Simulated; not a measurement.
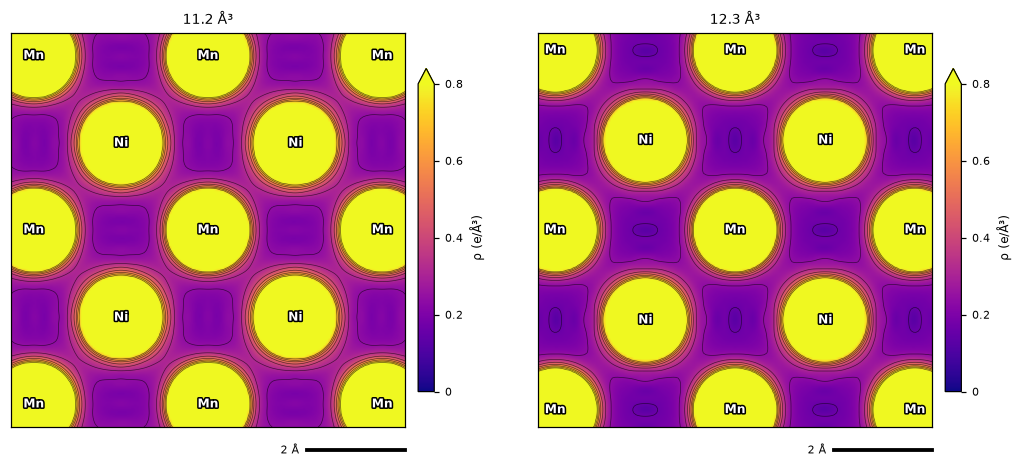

MnNi₃. The valence charge density (pseudo) of cells scaled evenly to different volumes (given per atom above each panel), on the (100) plane of each (indices in the axes of the cell below), at one length scale and on one colour scale.

Spin-polarised.

These are results of DFT r2SCAN, scalar-relativistic, plane waves, PAW, not measurements.

In a PAW calculation such maps are meaningful between the atoms, not at the nuclei.

The largest cell:

```yaml
crystal:
  lattice:
    - [3.66368, 0.00000, 0.00000]
    - [0.00000, 3.66368, 0.00000]
    - [0.00000, 0.00000, 3.66368]
  atoms:
    - { symbol: Mn, position: [0.00000, 0.00000, 0.00000] }
    - { symbol: Ni, position: [0.00000, 0.50000, 0.50000] }
    - { symbol: Ni, position: [0.50000, 0.00000, 0.50000] }
    - { symbol: Ni, position: [0.50000, 0.50000, 0.00000] }
```

| volume (Å³/atom) | Mn–Ni contact in the plane (Å) | ρ at its midpoint (e/Å³) | pressure (GPa) | largest moment (μB) | 
| --- | --- | --- | --- | --- |
| 11.18 | 2.510 | 0.310 | 0.0 | 3.55 | 
| 11.85 | 2.559 | ? | ? | ? | 
| 12.29 | 2.591 | 0.267 | −14.4 | 3.72 | 

### Estimate the missing row, and compare with the calculation.

Over the known rows ln ρ falls by 1.84 per Å of Mn–Ni distance (the line through the two), which gives 0.283 e/Å³ at 2.559 Å; the calculation gives 0.282 e/Å³. For the pressure, a straight line in volume between the neighbouring rows gives −8.7 GPa; the calculation gives −9.7, lower because pressure rises ever faster on compression. For the largest moment, a straight line in volume between the neighbouring rows gives 3.65 μB; the calculation gives 3.66.

Wall time of the runs with 4 atoms in the input: r2SCAN single point (2 runs), 2.2 to 2.3 min each; r2SCAN cell relaxation, 9.7 min. They ran on one thread of Arm Neoverse V1. Launch command: `dft run input.yaml --threads 1 --pin off --max-ram 2560MiB --backend cpu --events-out ev --progress --plain --runs-dir out`. The times give a sense of scale, and aren't a controlled comparison. The hosts were shared, so the times are rough. The program was a development build.
